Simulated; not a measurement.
Cell and atoms:

```cif
data_structure
_symmetry_space_group_name_H-M 'P n n m'
_symmetry_Int_Tables_number 58
_cell_length_a 4.8277
_cell_length_b 4.8277
_cell_length_c 3.2380
_cell_angle_alpha 90.000
_cell_angle_beta 90.000
_cell_angle_gamma 90.000
_cell_volume 75.47
loop_
_atom_site_label
_atom_site_type_symbol
_atom_site_symmetry_multiplicity
_atom_site_Wyckoff_symbol
_atom_site_fract_x
_atom_site_fract_y
_atom_site_fract_z
_atom_site_occupancy
Sn1 Sn 2 a 0.00000 0.00000 0.00000 1
O1 O 4 g 0.30111 0.31210 0.00000 1
```

Question: Interpret the file: composition, symmetry and coordination.

Answer: The solid is SnO₂. Strictly the space group is Pnnm (No. 58, within 0.01 Å). It is a distorted form of a primitive tetragonal structure, space group P4_2/mnm (No. 136) within 0.25 Å: rutile. It has 6 atoms to the cell (2 Sn, 4 O). About every Sn there are six O in a distorted octahedral arrangement at 2.09 Å. O is linked to three Sn at 2.09 Å. The bonds build a three-dimensional framework.

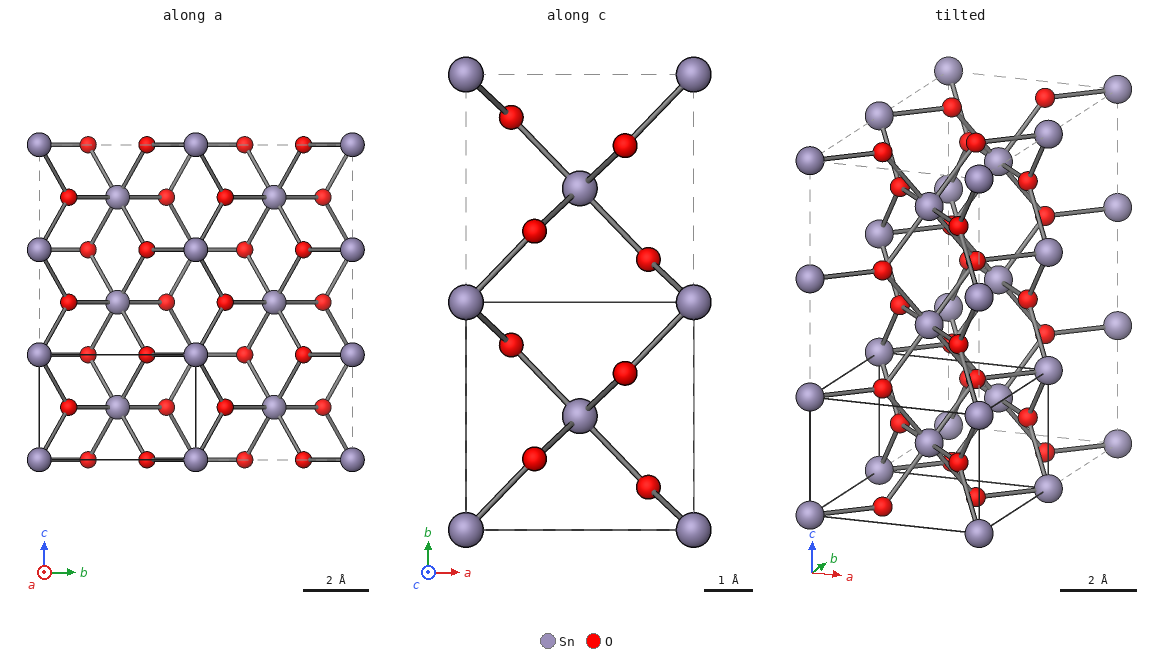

An orthographic ball-and-stick view of the structure, along the a axis, along the c axis and slightly off an axis. Solid lines give the unit cell, repeated here 1×2×3 times. Colours: tin purple, oxygen red.

It goes back to a measured structure from the Crystallography Open Database. The cell was then strained or its atoms displaced on purpose. It was run through an electronic-structure code as a DFT input.

Cost: a run of the PBE single point behind this (6 atoms in its input) took 12 s of wall time on 2 threads of AMD EPYC (Zen 3), with a peak memory of 0.47 GiB. Launch command: `dft run input.yaml --threads 2 --pin off --max-ram 5120MiB --backend cpu --events-out ev --progress --plain --runs-dir out`. The host was shared, so the time is rough. The program was a development build.
